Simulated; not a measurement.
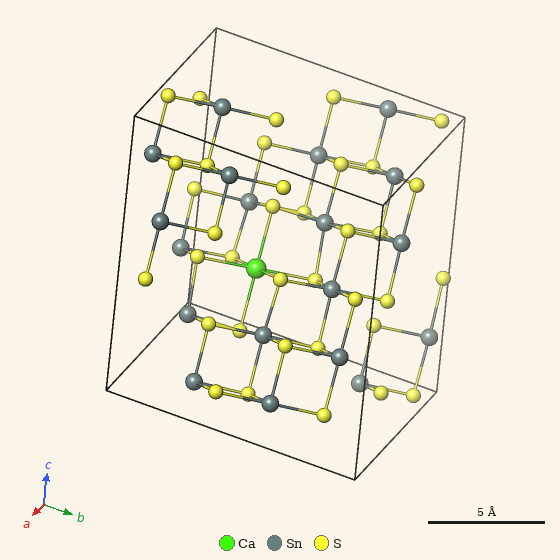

A ball-and-stick rendering, viewed slightly off an axis. The wireframe shows the supercell. The host is SnS₂, in a cell of 48 sites, and the cell carries a charge of -2.

Identify the point defect.

Calcium on a tin site (a substitutional impurity). It is bonded to six S in an octahedral arrangement at about 2.8 Å.

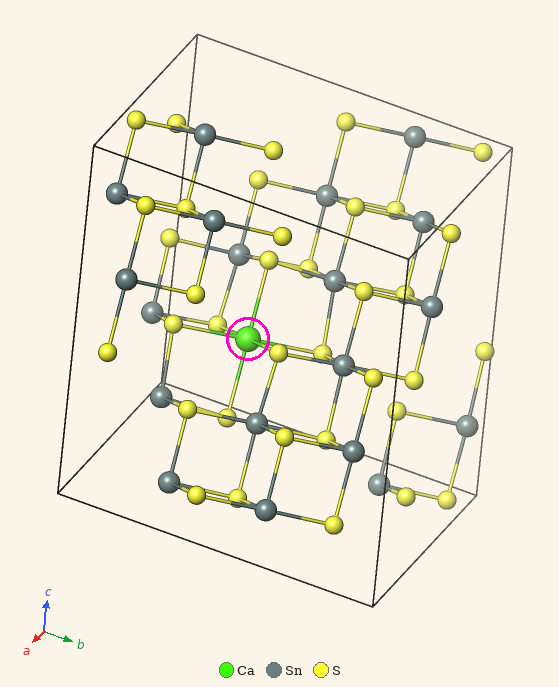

The same cell with a ring at the defect's site.

The atoms were relaxed in the host's cell with DFT PBE, scalar-relativistic, plane waves, PAW.

Time and hardware: the PBE relaxation behind this needed 5.3 min of wall time on 4 threads of Intel Xeon Platinum 8259CL (Skylake/Cascade Lake). Shared machine; development build.
